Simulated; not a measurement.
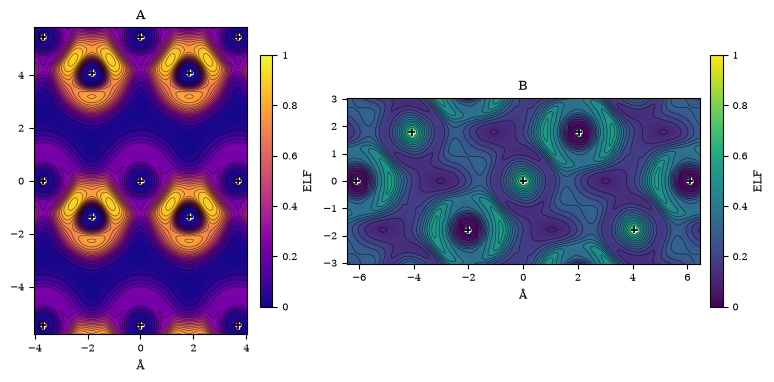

The electron localisation function of 2 systems, each on a plane through atoms (crosses mark nuclei in the plane).

The calculation used an electronic-structure code, DFT r2SCAN, scalar-relativistic, plane waves, PAW.

System 1: NiGe, the (110) plane of the conventional cell. Space group R-3m; started from the CuPt (L1_1) prototype, which need not be the ambient phase; computed pressure about −21 GPa in this cell; computed without spin polarisation.

System 2: GaP, the (010) plane of the conventional cell. Space group Imm2; changed on purpose from its base cell (strain +0.0875 x Voigt [0, 0, 0, 0, 0, 1], atoms carried along); not relaxed (largest force 0.7 eV/Å).

> Which map belongs to which system?

Panel A is system 2, GaP: the plane holds Ga and P. Ga–P (2.29 Å): the ELF peaks at about 0.90 between the atoms: localised, covalent bonding. Panel B is system 1, NiGe: the plane holds Ni and Ge. Ni–Ge (2.71 Å): the ELF is about 0.40 at the midpoint.

Cost: of two timed runs behind this (r2SCAN single point; inputs of 2 atoms), the shorter took 26 s of wall time and the longer 1.8 min, on one thread of Intel Xeon at 2.5 GHz (Skylake/Cascade Lake). The hosts were shared, and the program was a development build.
